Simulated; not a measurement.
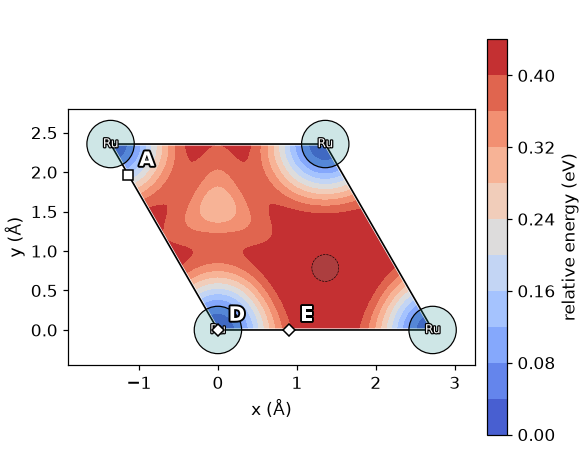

Cl on a Ru(001) slab cut from the P6_3/mmc phase, its upper half relaxed before the scan (5 atoms of substrate and one adsorbate in a 1 × 1 cell). 
- Cl is moved over the surface cell; relaxed at each place: the height of the adsorbate's atoms; substrate rigid; the origin of the map has the adsorbate above Ru5.
- Places are given modulo a cell vector. The map is drawn in real space over the plane of the surface.
- Grid: 6 × 6 points; 10 points were computed and 26 follow by symmetry.
- Energies are in eV, from the lowest grid point.
- With one adsorbate in each 1 × 1 cell, its nearest image is 2.7 Å away, so neighbouring adsorbates interact.
- Method: DFT PBE, scalar-relativistic, plane waves, PAW. Settings: cutoff 420 eV, k-mesh 12×12×1, gaussian smearing 0.1 eV, no spin polarisation.

In the figure: filled contours, labelled circles for the atoms of the top layer and small ones for the second layer, the outline of one cell of the plane, lettered points. Between grid points the surface is interpolated.

**Rank the lettered points by energy, lowest first.**

D (0.000 eV), A (0.159 eV), E (0.391 eV).

PAW datasets: the set soft_1.

Time and hardware: the run behind this (6 atoms in its input) needed 22 min of wall time on 2 threads of Arm Neoverse N1. The command was `dft run input.yaml --threads 2 --pin off --max-ram 6144MiB --backend cpu --events-out ev --progress --plain --runs-dir out`. The host was shared, and the program was a development build.
